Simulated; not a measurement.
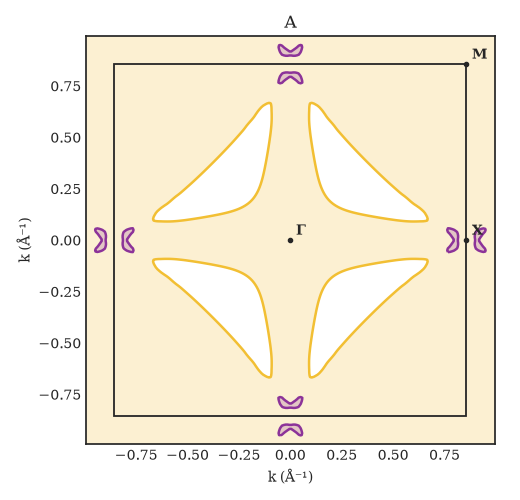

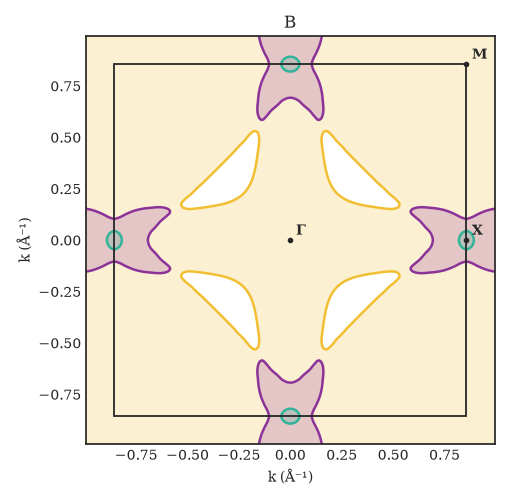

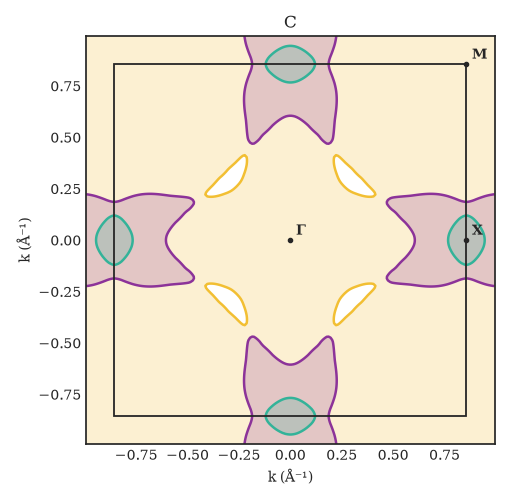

Constant-energy contours of a HfSiTe monolayer (space group of the slab cell P4/nmm) at the Fermi level, 0.25 eV below it and 0.25 eV above it, in shuffled order (rigid bands, one colour a band; states under the level are shaded).

These are results of DFT PBE, spin-orbit coupling, plane waves, PAW; levels and slopes on a dense k mesh at the converged density, not measurements. Non-magnetic. With an inversion centre and no moment every band is doubly degenerate; a pair is shown and named once. Mesh 38×38×1, interpolated with the band slopes. Unrelaxed database geometry (largest force 0.4 eV/Å).

> Order the panels by energy.

A lies 0.25 eV below, B is the Fermi surface and C lies 0.25 eV above: electron regions grow and hole regions shrink with energy.

> What does the calculation give for the electrons per cell that each shift takes, and for the density of states?

Lowering the level removes 0.35 electrons per primitive cell and raising it adds 0.36. The density of states goes from 1.5 through 1.4 to 1.5 states/eV.

Necks and pockets thinner than about two mesh steps aren't resolved, so separate pockets may in truth be joined.

Run time: the run behind this (6 atoms in its input) took 26 min of wall time on 2 threads of Intel Xeon Platinum 8488C (Sapphire Rapids), with a peak memory of 4.7 GiB. The command was `dft run input.yaml --threads 2 --pin off --max-ram 5120MiB --backend cpu --events-out ev --progress --plain --runs-dir out`. The host was shared, so the time is rough. The program was a development build.
